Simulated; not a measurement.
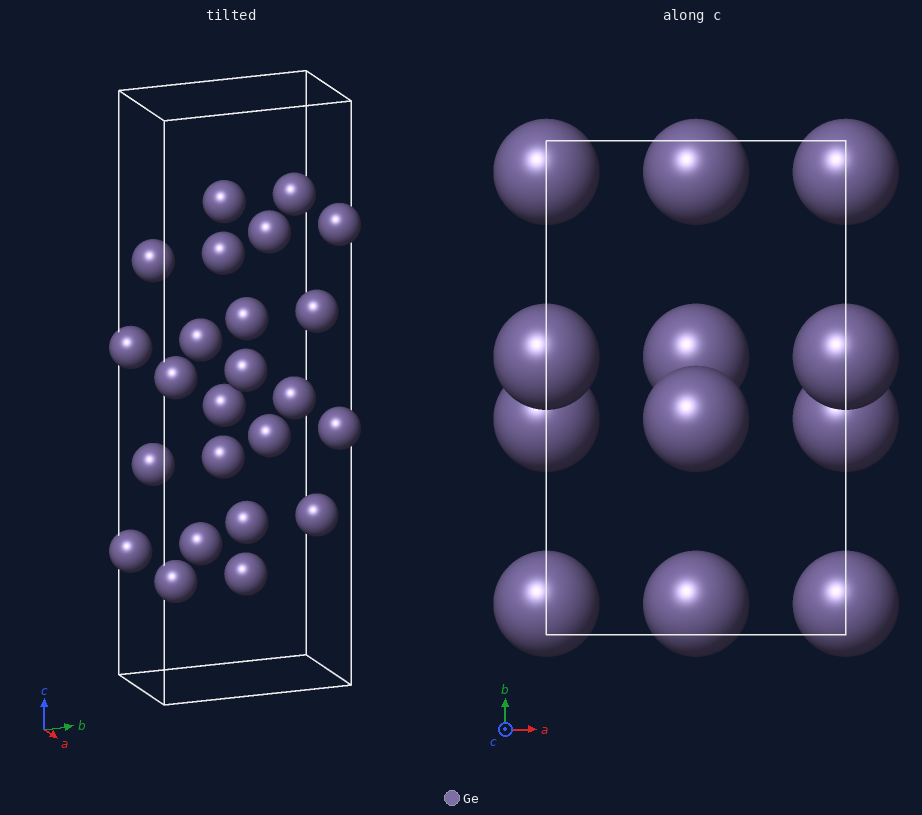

The crystal in a spheres-only representation, seen slightly off an axis and along the c axis. The parallelepiped is the simulation cell. Cell: a = 3.997 Å, b = 6.596 Å, c = 19.846 Å, α = 90.00°, β = 90.00°, γ = 90.00°.

State composition, symmetry and coordination.

The element is germanium. The cell holds 16 atoms.

It derives from a structure listed in the Materials Project. The crystal was then opened or pressed together across a cut. It went into a calculation with the program.

Run time: the PBEsol single point behind this (16 atoms in its input) took 1.7 min of wall time on 2 threads of virtual AMD Turin (Zen 5), with a peak memory of 3.7 GiB. The host was shared, and the program was a development build.
